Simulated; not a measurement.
# BaSi2: electron–phonon coupling, part 2 of 2

Aim: for BaSi2, relax to small forces and stress and compute electron–phonon coupling and what follows from it.

DFT PBE, scalar-relativistic, plane waves, PAW. The steps go on from the part before.

## Step 3: Electron–phonon coupling

File input.yaml:

```yaml
crystal:
  lattice:
    - [4.0789871214, 0.0, 0.0]
    - [-2.0394935607, 3.5325064689, 0.0]
    - [0.0, 0.0, 5.3092738142]
  atoms:
    - { symbol: Ba, position: [0.0, 0.0, 0.0] }
    - { symbol: Si, position: [0.6666666667, 0.3333333333, 0.5603499998] }
    - { symbol: Si, position: [0.3333333333, 0.6666666667, 0.4396500002] }
basis:
  ecutwfc: 420
kpoints:
  mp_grid: { grid: [12, 12, 8] }
hamiltonian:
  xc: pbe
scf:
  occupations: { method: fermi_dirac, width: 0.15 }
output:
  eigenvalues: true
phonons:
  method: dfpt
  qmesh: [3, 3, 2]
  temperatures: { t_max: 1000, t_step: 25 }
  qpath:
    path:
      - [[0.0, 0.0, 0.0], [0.5, 0.0, 0.0], [0.33333333, 0.33333333, 0.0], [0.0, 0.0, 0.0], [0.0, 0.0, 0.5], [0.5, 0.0, 0.5], [0.33333333, 0.33333333, 0.5], [0.0, 0.0, 0.5]]
      - [[0.5, 0.0, 0.5], [0.5, 0.0, 0.0]]
      - [[0.33333333, 0.33333333, 0.5], [0.33333333, 0.33333333, 0.0]]
    npoints: 8
  electrical_resistivity: { temperatures: [100, 200, 300, 500] }
  superconductivity: {}
```

On the command line:

```bash
dft run input.yaml --threads 4 --pin off --max-ram 10240MiB --backend cpu --events-out ev --progress --plain --runs-dir out
```

Log:

```text
Warning: phonons: the dynamical matrix that this run interpolates holds no multipole term above the dipole-dipole one, and a site of this crystal is no centre of inversion, so its interpolated transverse optical and acoustic branches and sound speeds can stay off near Gamma, and the density of states and the thermodynamics with them. What a run solves at a wave vector of phonons.qpoints, Gamma apart, where the deck admits one, is free of this, and under fd what a larger phonons.supercell samples
Warning: RAYON_NUM_THREADS=4 ignored (pool sized by the plan → 4); use --threads N
Engine: dft, x86_64-unknown-linux-gnu
Pseudopotentials: kind: paw
Pseudopotential: Ba, paw, valence charge 10, recommended cutoff 420 eV (normal), Ba.paw
Pseudopotential: Si, paw, valence charge 4, recommended cutoff 420 eV (normal), Si.paw
Functional definition: PBE
  parameter kappa = 0.804
  parameter beta = 0.06672455060314922
  exchange = pbe_x(kappa = kappa, mu = beta*pi^2/3)
  correlation = pbe_c(beta = beta)
Crystal: 3 atoms, lattice volume = 76.502 Å³
Basis set: ecut = 420 eV, 1457 PW (Γ), exchange–correlation on 60×60×72 points (8 copies of the dense FFT grid, shifted against one another)
Bands: 13, of which v1, the nominal top of the filled ones, is band 9 counted from 1 (8 counted from 0)
Symmetry: 12 space group operations
k-points: 131 of 1152
Non-local potential: Ba, projectors of the file, l = 0: 3, l = 1: 2, l = 2: 2, l = 3: 2
Non-local potential: Si, projectors of the file, l = 0: 2, l = 1: 2, l = 2: 2
PAW form: soft (Blöchl's): semilocal exchange-correlation on the pseudo side does not see the compensation charge
PAW one-centre angular grid: Ba, 194 points (default); XC on 64 Gauss nodes
PAW one-centre angular grid: Si, 110 points (default); XC on 64 Gauss nodes
Initial density: superposition of atomic densities (neutral atoms: chi_scale 0, normalization atom), corrected by the library's trained network
Initial wavefunctions: pseudopotential atomic-orbital guess
Functional: x = pbe(κ = 0.804, μ = 0.2195149727645171), c = pbe(β = 0.06672455060314922)
SCF iter   1: F=—  HF=-7222.308066 eV  |F-HF|=—  |Δ(HF+E_count)|=         —  Δρ=2.35e-3  dr2=1.01e-2  ethr=1.77e-3  ⟨swp⟩=6.5  Hψ=11829  notcnv=0
preconditioner: auto → Kerker (q_TF=auto, 2.144 Å⁻¹)  [metal: Δε(μ)=0.006 eV  Ē_g=9.886 eV  σ=0.150 eV  W_gap=0.01  n_scr=20 (ndim 8)  ℏωp=17.0 eV  f_vac=0.000  D(μ)=1.03/eV (n_scr^D=2)]
SCF iter   2: F=—  HF=-7222.306389 eV  |F-HF|=—  |Δ(HF+E_count)|=   1.68e-3  Δρ=1.46e-3  dr2=4.12e-3  ethr=5.59e-5  ⟨swp⟩=1.3  Hψ=3057  notcnv=0
SCF iter   3: F=—  HF=-7222.305499 eV  |F-HF|=—  |Δ(HF+E_count)|=   8.90e-4  Δρ=1.86e-4  dr2=2.58e-5  ethr=2.29e-5  ⟨swp⟩=2.0  Hψ=2206  notcnv=0
SCF iter   4: F=—  HF=-7222.305498 eV  |F-HF|=—  |Δ(HF+E_count)|=   7.08e-7  Δρ=7.72e-5  dr2=7.06e-6  ethr=1.43e-7  ⟨swp⟩=2.3  Hψ=2743  notcnv=0
SCF iter   5: F=—  HF=-7222.305498 eV  |F-HF|=—  |Δ(HF+E_count)|=   3.02e-7  Δρ=2.10e-5  dr2=7.18e-7  ethr=3.92e-8  ⟨swp⟩=2.3  Hψ=2525  notcnv=0
SCF iter   6: F=—  HF=-7222.305498 eV  |F-HF|=—  |Δ(HF+E_count)|=   1.23e-7  Δρ=5.16e-6  dr2=4.82e-8  ethr=3.99e-9  ⟨swp⟩=2.5  Hψ=2694  notcnv=0
SCF iter   7: F=—  HF=-7222.305498 eV  |F-HF|=—  |Δ(HF+E_count)|=  1.37e-10  Δρ=1.16e-6  dr2=1.75e-9  ethr=2.68e-10  ⟨swp⟩=2.9  Hψ=2981  notcnv=0
SCF iter   8: F=—  HF=-7222.305498 eV  |F-HF|=—  |Δ(HF+E_count)|=  1.94e-10  Δρ=2.05e-7  dr2=7.38e-11  ethr=9.70e-12  ⟨swp⟩=2.4  Hψ=2954  notcnv=0
SCF iter   9: F=-7222.305498 eV  HF=-7222.305498 eV  |F-HF|=9.09e-13  |Δ(HF+E_count)|=  7.28e-12  Δρ=2.83e-8  dr2=6.25e-13  ethr=1.00e-12  ⟨swp⟩=6.0  Hψ=7774  notcnv=0
the search or the solves at the SCF's close seem to have found levels that the self-consistency loop had missed (the run counts 1). By its estimate they hold 1.33e-12 electrons. The energies and the density leave them out; if the run goes on with those levels, later outputs use occupations computed again with them
SCF 1 converged in 9 iterations: F = -7222.305498 eV  dr2 = 6.25e-13
[... 3 lines left out ...]
eigensolver tolerance schedule: the retry pair's looser diagonalisation over-reported the residual by 690884.90 of it (diagonalisation noise at an unbounded share of the residual, at the tolerance the schedule requests for it); recorded, not acted on — ethr = c·dr2/N_el stays at c = 1.0e-1
[... 3 lines left out ...]
SCF 2 converged in 3 iterations: F = -7222.305498 eV  dr2 = 2.38e-12
phonons: the bands overlap, so this run is a metal and interpolates without the dipole-dipole term. If the crystal is really an insulator or semiconductor, its LO-TO splitting is missing
NSCF: frozen V_eff on 131 k-points
NSCF: frozen V_eff on 320 k-points
DFPT response loops at q = (0, 0, 0) (fractional): preconditioner auto → Kerker (q_TF=auto, 2.144 Å⁻¹) (partly filled bands, converged f_vac=0.000); β = 1.00, the filter's whole step (`scf.mixing.beta` (0.50) is not read by the response loops under this deck's `scf.mixing.preconditioner`; to damp them name `kerker` or `kerker_dos`, under which they read `scf.mixing.beta`, and type it under 1.00, their step now; both keys bind the ground state too); Broyden in place of MSR1
NSCF: frozen V_eff on 640 k-points
DFPT response loops at q = (0, 0, -0.5) (fractional): mixed as the last ones told, above
NSCF: frozen V_eff on 1248 k-points
DFPT response loops at q = (0, 0.3333333333333333, 0) (fractional): mixed as the last ones told, above
NSCF: frozen V_eff on 1248 k-points
DFPT response loops at q = (0, 0.3333333333333333, -0.5) (fractional): mixed as the last ones told, above
NSCF: frozen V_eff on 1176 k-points
DFPT response loops at q = (0.3333333333333333, 0.3333333333333333, 0) (fractional): mixed as the last ones told, above
NSCF: frozen V_eff on 1176 k-points
DFPT response loops at q = (0.3333333333333333, 0.3333333333333333, -0.5) (fractional): mixed as the last ones told, above
[... 9 lines left out ...]
SCF 3 converged in 9 iterations: F = -7222.305498 eV  dr2 = 6.27e-13
NSCF: frozen V_eff on 131 k-points
NSCF: frozen V_eff on 131 k-points
NSCF: frozen V_eff on 315 k-points
SCF converged after 9 iterations
Free energy (F): -7222.305498 eV
Harris-Foulkes:  -7222.305498 eV  (|F-HF|=9.09e-13)
Internal energy: -7222.225626 eV  (E = F + TS)
E sigma→0 (E₀):  -7222.265562 eV
Entropy (-TS):   -0.079872 eV (-26.624 meV/atom)
Fermi energy:    8.760401 eV
--- Per-component energies (eV) ---
  E_band       = -20.956252
  E_kinetic    = 249.175591
  E_local      = -290.945618  (includes V_loc(G=0)·N_el)
  E_nonlocal   = 108.416191
  E_hartree    = 91.378705
  E_xc         = -278.995074
  E_vxc        = -229.969797  (∫ρ·V_xc dr)
  E_paw        = -6251.048553  (= ΣΔE_a)
  E_vpaw       = -40.390037  (= ΣTr[D̂ρ^β])
  E_aug_tail   = 0.000011  (compensation charges beyond the density's cutoff)
  E_ewald      = -850.206879
  E_smearing   = -0.079872  (= −TS)
  E_closure    = 0.000000  (closes the sum)
  Σ components = -7222.305498   (vs F -7222.305498, Δ=0.00e0)
--- Band table (eV; the first three rows and the last of 131) ---
  k-point 0: bands = ["-19.0372", "-4.5228", "-3.9128", "-3.9128", "-2.1838", "5.8373", "6.8802", "6.8802", "7.6904", "8.8395", "10.6806", "10.6806", "12.1485"]
  k-point 1: bands = ["-19.0367", "-4.6053", "-3.9118", "-3.9118", "-2.0322", "5.4948", "6.9061", "6.9061", "8.0095", "8.8853", "10.4407", "10.4407", "11.9413"]
  k-point 2: bands = ["-19.0355", "-4.7765", "-3.9091", "-3.9091", "-1.6813", "4.8639", "6.9727", "6.9727", "8.5559", "9.0782", "10.0301", "10.0301", "11.5066"]
  k-point 130: bands = ["-18.9319", "-4.5454", "-4.5454", "-4.3699", "0.5931", "0.5931", "4.7031", "7.3617", "7.3617", "10.6997", "11.9385", "11.9385", "12.7707"]
--- Phonons (Γ-DFPT): 4 representative perturbations + reference (Σ response iterations 16) ---
  ASR residual: 1.435e-4 → 0.000e0 eV/Å²; symmetrization residual: 2.938e-8 eV/Å²
  ASR residual per site (eV/Å²): 1.44e-4 4.25e-5 4.25e-5
  Γ frequencies (cm⁻¹): 0.00 0.00 0.00 135.18 135.18 162.16 194.41 393.27 393.27
--- Phonons (arbitrary-q DFPT): 6 irreducible q on the 3×3×2 mesh ---
  q = [0.0000, 0.0000, 0.0000] (star 1, of the zone-centre solve; hermiticity 6.79e-9, symmetrization 7.02e-14): -0.00 -0.00 0.00 135.18 135.18 162.16 194.41 393.27 393.27
  q = [0.0000, 0.0000, -0.5000] (star 1, 4 solved perturbations in 902 linear systems a pass and spin channel, the states on 320 of 1152 k-point pairs; hermiticity 3.16e-7, symmetrization 1.58e-7): 74.03 74.74 74.74 119.47 119.47 166.90 192.13 394.35 394.35
  q = [0.0000, 0.3333, 0.0000] (star 6, 6 solved perturbations on 624 of 1152 k-point pairs; hermiticity 1.97e-8, symmetrization 3.30e-13): 73.35 75.73 92.06 156.49 167.92 171.37 247.06 357.46 365.60
  q = [0.0000, 0.3333, -0.5000] (star 6, 6 solved perturbations on 624 of 1152 k-point pairs; hermiticity 1.83e-8, symmetrization 3.43e-13): 69.96 72.26 89.35 157.35 170.26 174.46 247.31 355.16 364.25
  q = [0.3333, 0.3333, 0.0000] (star 2, 4 solved perturbations in 1600 linear systems a pass and spin channel, the states on 588 of 1152 k-point pairs; hermiticity 1.90e-8, symmetrization 9.20e-10): 79.56 79.56 80.16 171.00 171.00 200.97 295.76 295.76 348.90
  q = [0.3333, 0.3333, -0.5000] (star 2, 4 solved perturbations in 1600 linear systems a pass and spin channel, the states on 588 of 1152 k-point pairs; hermiticity 9.11e-8, symmetrization 3.65e-8): 80.63 96.35 96.35 173.38 173.38 198.80 297.91 297.91 345.67
  sum rule: each row above includes the acoustic sum rule's correction from the zone centre's row sums; it moved no ω² by more than (0.64 cm⁻¹)²
  mesh force constants: q→R imaginary residual 1.39e-16; ASR residual 1.435e-4 → 0.000e0 eV/Å²; symmetrization residual 7.105e-15 eV/Å²
  interpolated dispersion: 75 rows × 9 modes
  density of states and harmonic sums: on the 18×18×12 q-mesh, interpolated from the force constants of a 3×3×2 supercell (no non-analytic term)
  largest difference from the sums on the solved wave vectors: F 4.29e-2 eV, S 5.72e-5 and C_V 1.43e-5 eV/K
  zero-point energy: 0.105136 eV/cell   skipped modes (ω ≤ 0): 3   left out of the sums: 8.57e-5 of the cell's modes: C_V's classical limit lies that fraction below 3 k_B per atom; for a crystal, a wire or a layer, F and S can be off by more, and a phonons.interpolated_qmesh denser along its periods is the remedy for the sampling
--- Electrical resistivity: potentials and phonons of a 3×3×2 supercell ---
  scattering by harmonic phonons alone, with no dipole-dipole term; scattering by other electrons, impurities, surfaces and spin disorder is left out, and so is spin–orbit coupling
  the resistivity is that of a variational response, whose dependence on the energy is improved iteratively
  at the Fermi level of each mesh (of a tensor a third of its trace):
           mesh   spin    states/(eV spin)  plasma energy (eV)         λ      λ_tr    ħω_log (meV)
       16×16×12                     0.4925              3.8289    0.3956    0.3962          19.595
          8×8×6                     0.4530              3.7186    0.3502    0.3508          19.733
          4×4×3                    14.0335              2.3931    4.5791   11.0323          34.496
  resistivity on the deck's mesh, µΩ·cm:
     T (K)       trace/3  mesh converged            xx            yy            zz    lowest order   relaxation time
    100.00      6.6106e0              no      5.1163e0      5.1163e0      9.5993e0        7.1839e0          6.4894e0
    200.00      1.9654e1              no      1.5214e1      1.5214e1      2.8536e1        2.0105e1          1.9503e1
    300.00      3.2398e1              no      2.5101e1      2.5101e1      4.6991e1        3.2847e1          3.2210e1
    500.00      5.7225e1              no      4.4214e1      4.4214e1      8.3248e1        5.7941e1          5.6943e1
  mean free path at 100 K (of a tensor a third of its trace): 41.6 nm by what each carries, 37.4 by the Fermi surface alone
  Hall coefficient in a weak field at 100 K (a third of the trace): -1.985e-10 m³/C (as a tensor it moves by 16.7 % between the two finest meshes); by each state's relaxation time: -2.078e-10 m³/C; by a constant relaxation time: -2.956e-10 m³/C
  mean free path at 200 K (of a tensor a third of its trace): 13.6 nm by what each carries, 12.6 by the Fermi surface alone
  Hall coefficient in a weak field at 200 K (a third of the trace): -2.399e-10 m³/C (as a tensor it moves by 16.6 % between the two finest meshes); by each state's relaxation time: -2.489e-10 m³/C; by a constant relaxation time: -3.000e-10 m³/C
  mean free path at 300 K (of a tensor a third of its trace): 8.21 nm by what each carries, 7.63 by the Fermi surface alone
  Hall coefficient in a weak field at 300 K (a third of the trace): -2.401e-10 m³/C (as a tensor it moves by 18.4 % between the two finest meshes); by each state's relaxation time: -2.472e-10 m³/C; by a constant relaxation time: -3.064e-10 m³/C
  mean free path at 500 K (of a tensor a third of its trace): 4.66 nm by what each carries, 4.33 by the Fermi surface alone
  Hall coefficient in a weak field at 500 K (a third of the trace): -2.546e-10 m³/C (as a tensor it moves by 20.0 % between the two finest meshes); by each state's relaxation time: -2.603e-10 m³/C; by a constant relaxation time: -3.224e-10 m³/C
  the resistivity times a path that all electrons share, by the Fermi surface of the deck's mesh alone (a third of the trace): 2.368e-15 Ω·m²
  not converged in the mesh (λ; λ_tr; the resistivity at 100 K by 8.00 %; the resistivity at 200 K by 8.16 %; the resistivity at 300 K by 7.29 %; the resistivity at 500 K by 7.09 %): between neighbouring meshes, the two finest first, λ moves by 11.47 % and 1207.61 %, λ_tr by 11.53 % and 3051.25 % and the resistivity by up to 8.16 % and 431.54 %; an estimate, no bound, puts it up to 9.8e-7 % above the Boltzmann equation's exact value after up to 3 iterations (at most 30 are made, fewer where the estimate is under 1.0e-6 % of each spin channel's own resistivity)
  vibrations of 18 cells: unjudged by the run; compare a larger repeat
  the changes of the potential over all sites missed a rigid shift's by 0.00 % (the site terms' by 0.01 %)
  at the force constants' own smearing the fine mesh and the k-points of their solves give squared frequencies that differ by 1.5 % of the larger at the most, at (0, 0, -0.5)
--- Superconductivity: potentials and phonons of a 3×3×2 supercell ---
           mesh         λ    ħω_log (meV)  μ* declared at (meV)
       16×16×12    0.3956          19.595               25.023
          8×8×6    0.3502          19.733               25.126
          4×4×3    4.5791          34.496               39.807
  λ by the species' shares of the modes' patterns: Ba 0.1061, Si 0.2895
  with the Fermi level up to 48.9 meV (the hardest mode) off, states and modes as they are: density of states 0.4744 to 0.5075 /eV of one spin and cell, λ 0.3835 to 0.4075
  transition temperature on the deck's mesh (K), isotropic and anisotropic, restricted to the Fermi surface (FSR) and over the full bandwidth (FBW), and the last with the density of states resolved in a narrower window:
        μ*   McMillan   Allen–Dynes      iso. FSR      iso. FBW    aniso. FSR    aniso. FBW  narrow window
      0.08      1.405         1.430         1.257         1.257         1.285         1.287          1.286
      0.10      0.895         0.910         0.774         0.775         0.798         0.799          0.799
      0.12      0.521         0.528         0.438         0.439         0.457         0.458          0.458
      0.13      0.380         0.386         0.317         0.318         0.333         0.335          0.334
      0.14      0.268         0.272         0.222         0.223         0.236         0.237          0.237
      0.16      0.117         0.118    none_found    none_found         0.107         0.108          0.107
      0.20      0.009         0.010    none_found    none_found    none_found    none_found     none_found
  none_found: no transition down to 0.1 K
  isotope coefficients −∂ln Tc/∂ln M under μ* = 0.13, the force constants as they are, of the isotropic transitions restricted to the Fermi surface and over the full bandwidth: Ba 0.169 and 0.169, Si 0.045 and 0.044
  gaps at the Fermi level over the full bandwidth under μ* = 0.1, 0.200 K: 0.077 to 0.145 meV
  gaps at the Fermi level over the full bandwidth under μ* = 0.13, 0.084 K: 0.029 to 0.062 meV
  gaps at the Fermi level over the full bandwidth under μ* = 0.16, 0.027 K: 0.008 to 0.021 meV
  not converged in the mesh (λ, the transition temperature): between neighbouring meshes, the two finest first, λ moves by 11.47 % and 1207.61 % and the anisotropic transition temperature over the full bandwidth at μ* = 0.13 by 62.99 % and 13562.64 %; converged means that the two finest part by at most 2.00 % and 5.00 %
  vibrations of 18 cells: unjudged by the run; compare a larger repeat
  the changes of the potential over all sites missed a rigid shift's by 0.00 % (the site terms' by 0.01 %)
  at the force constants' own smearing the fine mesh and the k-points of their solves give squared frequencies that differ by 1.5 % of the larger at the most, at (0, 0, -0.5)
```

Run time: 16 min. Hardware: 4 threads of Intel Xeon at 2.70GHz, shared host; peak memory 5.2 GiB.

From phbands.tsv, interpolated from the 3×3×2 mesh, the frequencies at the labelled points (cm⁻¹; i: imaginary):

```
point                        frequencies
    M   84 85 91 161 165 176 308 310 356
    K   80 80 80 171 171 201 296 296 349
    A   74 75 75 120 120 167 192 394 394
    L  71 73 100 166 172 176 305 309 354
    H   81 96 96 173 173 199 298 298 346
```

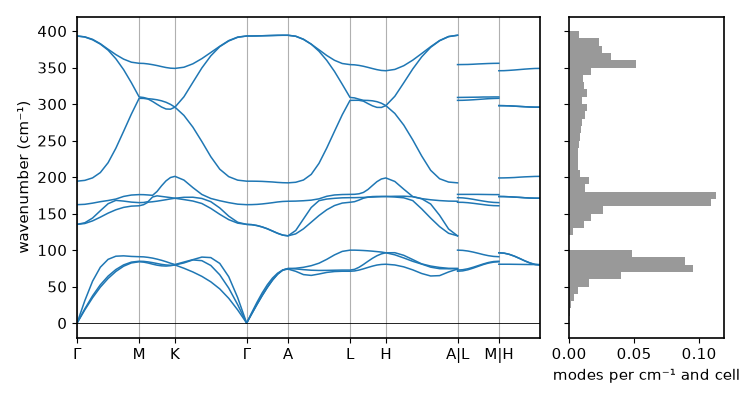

Phonon dispersion and density of states; imaginary frequencies are drawn below zero.

Harmonic thermodynamics from phthermo.tsv, per atom:

```tsv
T (K)	F_vib (meV)	S (k_B)	C_V (k_B)
0	35.0	0.00	0.00
25	35.0	0.08	0.26
50	34.5	0.46	0.89
75	33.0	0.92	1.39
100	30.5	1.37	1.77
125	27.1	1.80	2.04
150	22.8	2.19	2.25
175	17.7	2.55	2.40
200	11.8	2.88	2.51
225	5.3	3.18	2.60
250	-1.8	3.45	2.66
275	-9.6	3.71	2.72
300	-17.8	3.95	2.76
325	-26.6	4.17	2.79
350	-35.8	4.38	2.82
375	-45.4	4.57	2.84
400	-55.5	4.76	2.86
425	-65.9	4.93	2.87
450	-76.7	5.10	2.89
475	-87.8	5.25	2.90
500	-99.3	5.40	2.91
525	-111.1	5.54	2.91
550	-123.2	5.68	2.92
575	-135.6	5.81	2.93
600	-148.2	5.93	2.93
625	-161.1	6.05	2.94
650	-174.3	6.17	2.94
675	-187.7	6.28	2.95
700	-201.4	6.39	2.95
725	-215.2	6.49	2.95
750	-229.3	6.59	2.96
775	-243.6	6.69	2.96
800	-258.1	6.78	2.96
825	-272.8	6.87	2.96
850	-287.7	6.96	2.97
875	-302.8	7.05	2.97
900	-318.1	7.13	2.97
925	-333.6	7.21	2.97
950	-349.2	7.29	2.97
975	-365.0	7.37	2.97
1000	-380.9	7.44	2.98
```

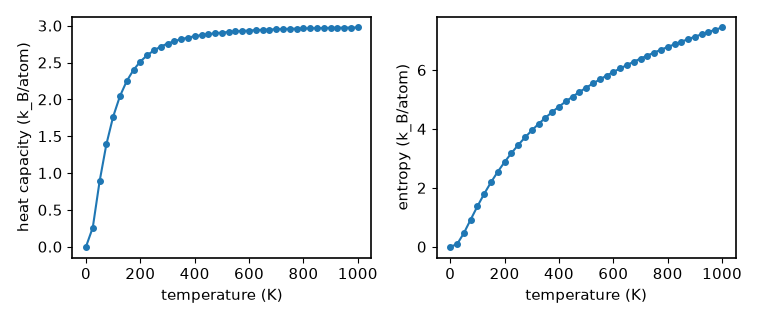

Harmonic heat capacity and entropy; the classical limit of the heat capacity is 3 k_B.

Phonon-limited resistivity from the Boltzmann equation on a 16×16×12 mesh (μΩ·cm):

```tsv
T (K)	ρxx	ρyy	ρzz
100	5.12	5.12	9.6
200	15.2	15.2	28.5
300	25.1	25.1	47
500	44.2	44.2	83.2
```

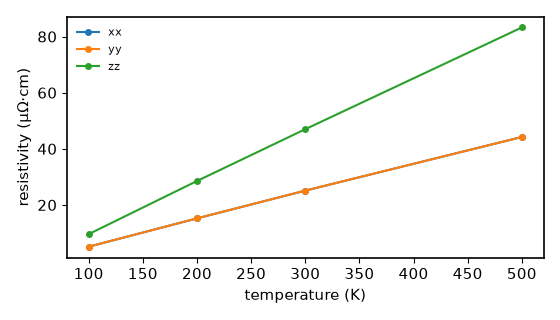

Resistivity against temperature.

Superconducting T_c against the Coulomb pseudopotential μ*, which is an input and isn't computed:

```tsv
μ*	Allen–Dynes (K)	anisotropic Eliashberg (K)
0.08	1.43	1.29
0.10	0.91	0.80
0.12	0.53	0.46
0.13	0.39	0.33
0.14	0.27	0.24
0.16	0.12	0.11
0.20	0.01	under 0.1
```

## Step 4: Summary of results

The summary covers parts 1 to 2.

| quantity | value |
| --- | --- |
| highest frequency on the q mesh | 394 cm⁻¹ |
| zero-point energy | 35.0 meV/atom |
| S and C_V at 300 K | 3.95 and 2.76 k_B/atom |
| resistivity at 300 K | 25, 47 μΩ·cm |
| coupling constant λ | 0.40 |
| T_c by Allen–Dynes at μ* = 0.10 | 0.91 K |

What this shows: No mode on the 3×3×2 mesh is imaginary. At 300 K the heat capacity has reached 92 % of the Dulong–Petit value, so most modes are already excited. The electron–phonon coupling λ = 0.40 is weak. The run reports that the fine mesh isn't converged, so these figures are loose. A measured T_c of BaSi2 is 6.8 K (quoted in “Enhancing the superconducting transition temperature of BaSi2 by structural tuning”, 2010, arxiv:1011.1351); the calculated 0.91 K misses it by -5.89 K. So large a miss can be the level of theory's own, or it may mean another phase, state or a wrong row. 3 values of this kind are on record (4 to 8.7 K); this one was drawn at random among those near their median. T_c hangs on the chosen μ*, and spin-orbit coupling is left out. In a metal such response values depend on mesh and smearing, which were not converged here.
